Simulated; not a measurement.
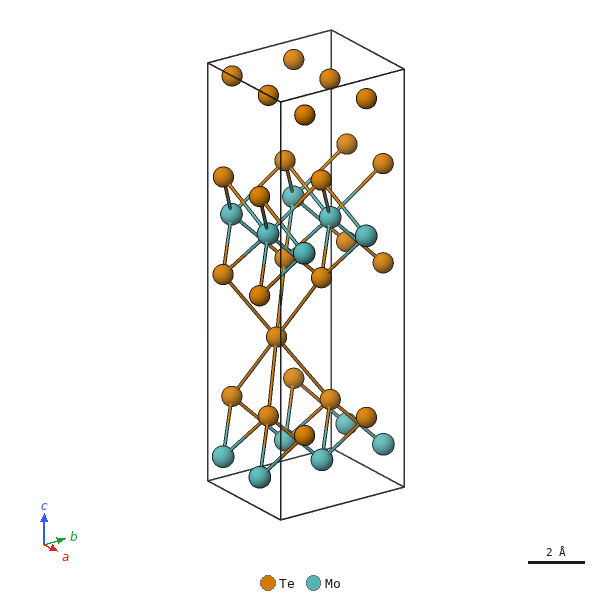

The figure gives a ball-and-stick picture of the atoms, viewed slightly off an axis. The wireframe shows the supercell. The host is Te$_{2}$Mo, in a cell of 24 sites, and the cell is neutral.

Q: Where does the cell differ from the host, and how?

A: An interstitial tellurium atom. It is bonded to six Te at about 3.2 Å.

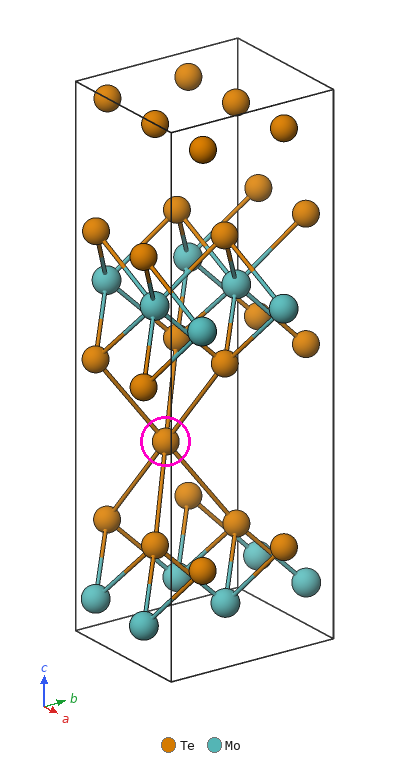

The same cell with a ring at the defect's site.

The atoms were relaxed in the host's cell with the program, DFT PBE, scalar-relativistic, plane waves, PAW.

Time and hardware: the PBE relaxation behind this took 1.8 min of wall time on 4 threads of virtual AMD Turin (Zen 5). Shared machine; development build.
